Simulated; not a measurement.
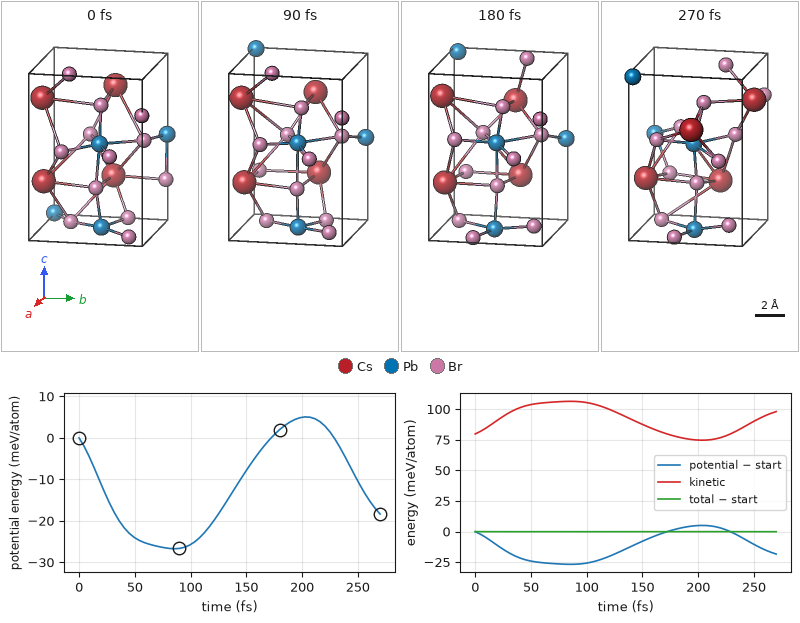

Molecular dynamics of a 20-atom cell of CsPbBr3, 270 fs long. It starts from the last geometry of an earlier run, with fresh velocities. Frames and the history of the run. Style: ball-and-stick. Shown: the simulation cell, slightly off an axis. Atoms that leave the cell re-enter on the other side. Bonds to atoms that aren't drawn are left out.

Level of theory: DFT r2SCAN, scalar-relativistic, plane waves, PAW. Set-up: plane-wave cutoff 500 eV; k-point mesh 1 × 1 × 1; Fermi-Dirac smearing 0.05 eV; low-accuracy preset; constant energy (NVE); velocities drawn for 650 K; time step 4.5 fs.

Input
```yaml
accuracy: low
crystal:
  lattice:
    - [8.198142, 0.0, 0.0]
    - [0.0, 8.198142, 0.0]
    - [0.0, 0.0, 12.085826]
  atoms:
    - { symbol: Cs, position: [0.03633292, 0.52742887, 0.25358972] }
    - { symbol: Cs, position: [0.52083406, 0.02158978, 0.27695751] }
    - { symbol: Pb, position: [0.01337777, 0.00153223, 0.00622053] }
    - { symbol: Pb, position: [0.01382702, -0.00498483, 0.51319779] }
    - { symbol: Br, position: [0.03700055, -0.01115015, 0.2452658] }
    - { symbol: Br, position: [-0.04698993, -0.01832511, 0.77244876] }
    - { symbol: Br, position: [0.17114872, 0.68513451, 0.02674816] }
    - { symbol: Br, position: [0.35162021, 0.86604729, 0.52513096] }
    - { symbol: Br, position: [0.32944109, 0.21617596, 0.01134459] }
    - { symbol: Br, position: [0.12974097, 0.34362111, 0.50936089] }
    - { symbol: Cs, position: [0.50692891, 0.00624238, 0.77476121] }
    - { symbol: Cs, position: [0.04797473, 0.547003, 0.79722702] }
    - { symbol: Pb, position: [0.52089494, 0.51251132, 0.51809717] }
    - { symbol: Pb, position: [0.50748234, 0.52610228, 0.01706485] }
    - { symbol: Br, position: [0.55182684, 0.531769, 0.75590901] }
    - { symbol: Br, position: [0.5205253, 0.47990507, 0.25371144] }
    - { symbol: Br, position: [0.72079479, 0.22082201, 0.4922786] }
    - { symbol: Br, position: [0.87615992, 0.32584147, -0.01376096] }
    - { symbol: Br, position: [0.85226324, 0.67409657, 0.49919663] }
    - { symbol: Br, position: [0.73498982, 0.81810603, 0.00506556] }
basis:
  ecutwfc: 500.0
kpoints:
  mp_grid: { grid: [1, 1, 1] }
hamiltonian:
  xc: r2scan
scf:
  occupations: { method: fermi_dirac, width: 0.05 }
  lower_state_search: "off"
md:
  timestep: 4.5
  n_steps: 60
  ensemble: nve
  temperature: 650.0
  initial_velocities: maxwell_boltzmann
  seed: 885484
```

Command:
```bash
dft run input.yaml --threads 2 --pin off --max-ram 5120MiB --backend cpu --events-out ev --progress --plain --runs-dir out
```

> What happens in this trajectory?

Over the second half the temperature averages 681 K (spread ±59 K). The potential energy in the second half lies on average 3.8 meV per atom below the first frame. Root-mean-square distances from the starting positions over the second half, with the common drift of all atoms taken out: Br 0.78 Å, Cs 0.70 Å, Pb 0.42 Å. Against the typical shortest distance between atoms in the first frame, about 2.9 Å these are large excursions, but over 270 fs one can't yet tell strong vibration from the start of diffusion.

Limits of the set-up: the program's low-accuracy preset was used.

The r2SCAN dynamics run behind this (20 atoms in its input) took 9.3 min on 2 threads of Arm Neoverse V2. The host was shared, so the time is rough. The program was a development build.
